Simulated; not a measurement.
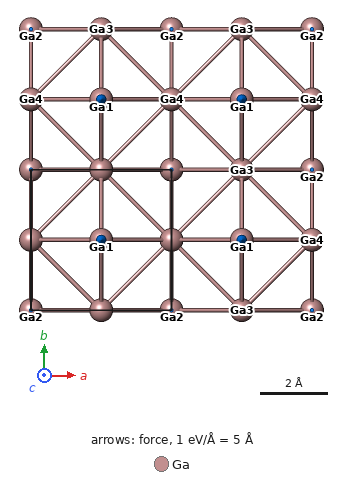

Starting geometry of a crystal of Ga (set up in I4/mmm) (coarse preliminary run) with the computed forces as blue arrows. Style: ball-and-stick. Shown: the conventional cell (2 times the calculation's cell), repeated 2 × 2 × 1 with one cell outlined, along the c axis. Lengths and directions refer to the drawn axes.

Case: 2 of 2 Na taken out, relaxed.

Theory: DFT r2SCAN, scalar-relativistic, plane waves, PAW. Settings: plane-wave cutoff 500 eV; k-point mesh 6 × 6 × 6; occupations gaussian; smearing width 0.1 eV; no spin polarisation; cell and atoms relaxed; force threshold 0.0325 eV/Å; at most 70 steps.

> What follows when this structure is relaxed?

It isn't relaxed: the largest force vector, on Ga atoms, is 0.47 eV/Å. The atoms end up moving mostly along the starting forces (cosine between the two patterns 1.00). After 3 accepted moves (5 points after the start) the energy has fallen by 62.0 meV per atom. The largest force component goes from 0.47 to 0.029 eV/Å. Pressure: −2.09 GPa at the start and −0.04 GPa at the end. The line search rejected the trial step at point 2 of the run, counted from 0. At 1 point the geometry stayed and the basis and grid were re-selected for the new cell (energy shift of 0.3 meV per atom at most each time). The largest moves relative to the cell, 0.089 Å, are those of Ga1 and Ga2. Ga1 goes along +c. Cell: a = b 4.197 → 3.913 Å (−6.8 %), c 11.125 → 11.691 Å (+5.1 %). Volume −8.6 %. Some distances before and after: Ga3–Ga4 2.968 → 2.767 Å, Ga1–Ga2 2.467 → 2.415 Å, Ga1–Ga3 2.607 → 2.602 Å. Bond angles that change, for instance: Ga3–Ga2–Ga3 107.2° → 97.5°, Ga3–Ga2–Ga4 69.4° → 64.2°, Ga1–Ga2–Ga3 126.4° → 131.2°. The space group stays I4/mmm (No. 139). The run took 41 s on 2 threads of Arm Neoverse V2, with other jobs on the host, peak memory 0.61 GiB.
